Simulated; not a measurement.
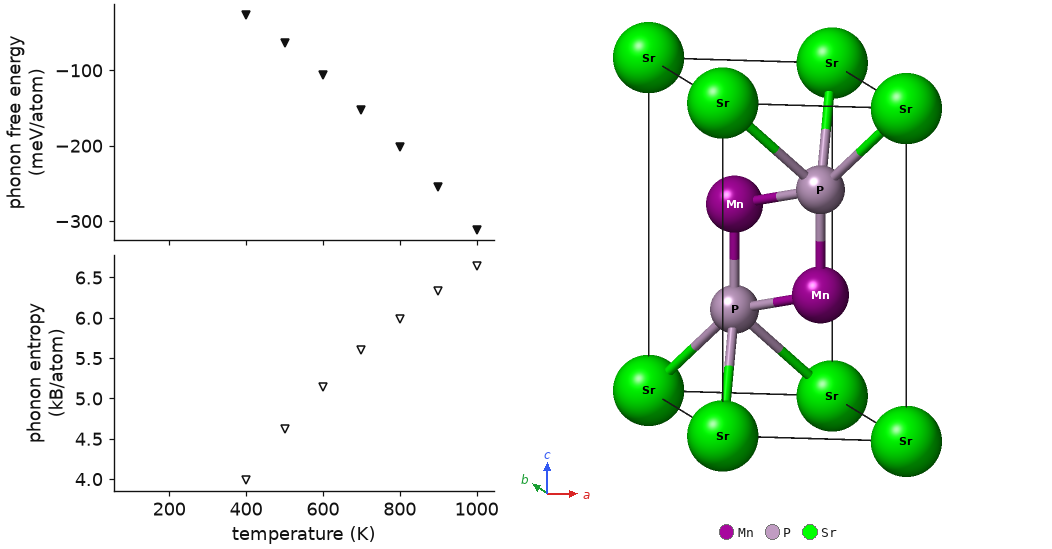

Plotted: phonon free energy and phonon entropy against temperature for SrMn₂P₂, space group P-3m1 (No. 164). The conventional cell is drawn beside the plot.

Starting cell:
```
CELL_PARAMETERS angstrom
3.76781 0.00000 0.00000
-1.88391 3.26302 0.00000
0.00000 0.00000 7.04632
ATOMIC_POSITIONS crystal
Mn 0.66667 0.33333 0.38913
Mn 0.33333 0.66667 0.61087
P 0.66667 0.33333 0.70508
P 0.33333 0.66667 0.29492
Sr 0.00000 0.00000 0.00000
```

Method: plane-wave density functional theory, PAW datasets, Gaussian smearing 0.15 eV: harmonic lattice thermodynamics at fixed volume from displacements in the supercell given; kB is Boltzmann's constant. Level: PBEsol, collinear spin. The state reached is ferromagnetic.

- PAW set: soft_2
- wave cutoff: 420 eV
- symmetry use: detected
- k mesh of unit cell: 10×10×6
- supercell: (2, 2, 1)

The points at temperature 100 K, 200 K and 300 K are left out of the plot. What values does the calculation give there?

```
temperature (K)  phonon free energy (meV/atom)  phonon entropy (kB/atom)
            100                             41                     0.868
            200                             28                     2.183
            300                              4                     3.200
```

Keep in mind: a metal or a gap under 0.1 eV, low and unstable modes depend on mesh and smearing.

Time and hardware: the PBEsol phonon run behind this took 17 min of wall time on 4 threads of Arm Neoverse V2, with a peak memory of 3.8 GiB. Launch command: `dft run input.yaml --threads 4 --pin off --max-ram 7168MiB --backend cpu --events-out ev --progress --plain --runs-dir out`. The host was shared, so the time is rough. The program was a development build.
